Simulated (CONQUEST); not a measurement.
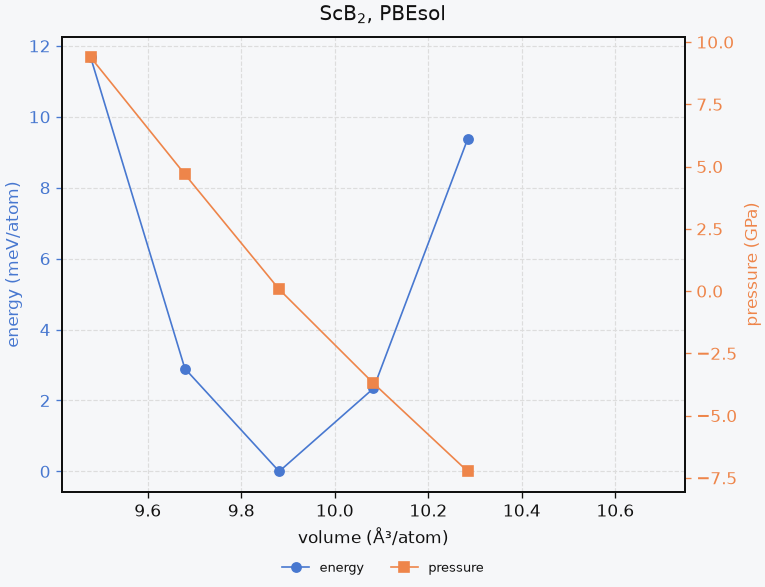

The figure shows the energy and pressure against volume for ScB₂, space group P6/mmm (No. 191).

Structure:
```
CELL_PARAMETERS angstrom
3.15000 0.00000 0.00000
0.00000 3.52000 0.00000
0.00000 0.00000 5.45596
ATOMIC_POSITIONS crystal
Sc 0.00000 0.00000 0.00000
Sc 0.50000 0.00000 0.50000
B 0.00000 0.50000 0.33333
B 0.50000 0.50000 0.83333
B 0.00000 0.50000 0.66667
B 0.50000 0.50000 0.16667
```

Method: DFT in numerical atomic orbitals with pseudopotentials, no spin polarisation; energies at scaled volumes of the given cell, shape and fractions fixed, counted from the fit's minimum, third-order Birch-Murnaghan fit (CONQUEST 1.3). Level: PBEsol.

k mesh 8×8×5; occupations Fermi–Dirac; smearing width 0.05 eV; potentials PseudoDojo NC PBEsol; program settings basis DZP, grid points 36,40,60.

The points at volume 10.49 Å³/atom and 10.69 Å³/atom are left out of the plot. What values does the calculation give there?

| volume (Å³/atom) | energy (meV/atom) | pressure (GPa) |
| --- | --- | --- |
| 10.49 | 20.56 | −10.58 |
| 10.69 | 35.64 | −13.39 |

Note: shape and atomic fractions are frozen while scaling, which makes layered, chain and framework solids too stiff.

Cost: the PBEsol equation of state behind this took 24 min (wall time) on one thread of Intel Xeon Platinum 8488C (Sapphire Rapids). The host was shared, so the time is rough.
